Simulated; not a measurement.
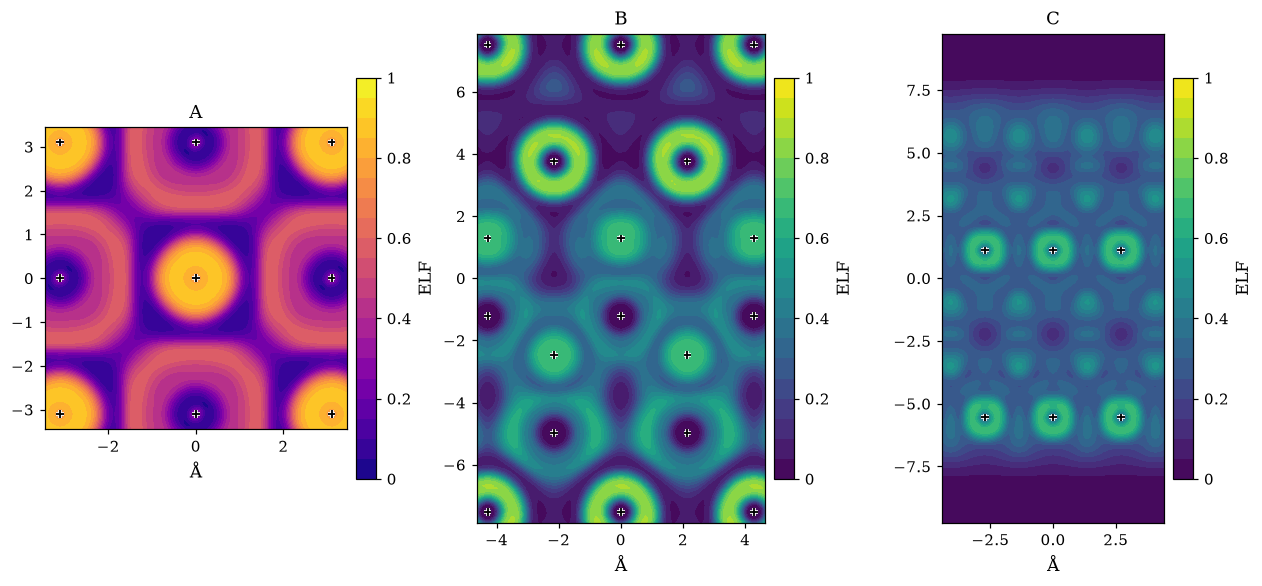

The ELF of 3 systems, each on a plane through atoms (crosses mark nuclei in the plane).

Level of theory: DFT r2SCAN, scalar-relativistic, plane waves, PAW.

System 1: LuBi, the (010) plane of the conventional cell. Space group Fm-3m; a structure from a database of computed crystals, not necessarily the ambient phase.

```
Lu Bi
1.0
     6.20006    0.00000    0.00000
     0.00000    6.20006    0.00000
     0.00000    0.00000    6.20006
Lu Bi
4 4
Cartesian
  3.1000 0.0000 0.0000
  0.0000 3.1000 0.0000
  0.0000 0.0000 3.1000
  3.1000 3.1000 3.1000
  0.0000 0.0000 0.0000
  3.1000 3.1000 0.0000
  3.1000 0.0000 3.1000
  0.0000 3.1000 3.1000
```

System 2: Ir (slab), the (100) plane of the calculation cell, a cut from vacuum to vacuum. Not relaxed (largest force component 0.5 eV/Å); computed without spin polarisation.

System 3: LaGePt, the (100) plane of the conventional cell. Space group I4₁md; a structure from a database of computed crystals, not necessarily the ambient phase.

Match each panel to its system.

Panel A is system 1, LuBi: the plane holds Lu and Bi. Lu–Bi (3.10 Å): the ELF peaks at about 0.60 in the valence shell of Bi, 1.4 Å from its nucleus, and is about 0.50 at the midpoint. Panel B is system 3, LaGePt: the plane holds La, Ge and Pt. Ge–Pt (2.50 Å): the ELF is about 0.40 at the midpoint: no shared electron pair shows on this line. Panel C is system 2, Ir: the plane holds Ir. Ir–Ir (2.72 Å): the ELF is about 0.35 at the midpoint.

Wall times: r2SCAN single point (6 atoms), 92 s on 2 threads; r2SCAN cell relaxation (2 runs, 2 to 6 atoms), 2.2 to 22 min each on 2 to 4 threads. They ran on Intel Xeon at 2.5 GHz (Skylake/Cascade Lake). Launch command of the longest: `dft run input.yaml --threads 4 --pin off --max-ram 10240MiB --backend cpu --events-out ev --progress --plain --runs-dir out`. Each time covers all that its run computed. The hosts were shared, and the program was a development build.
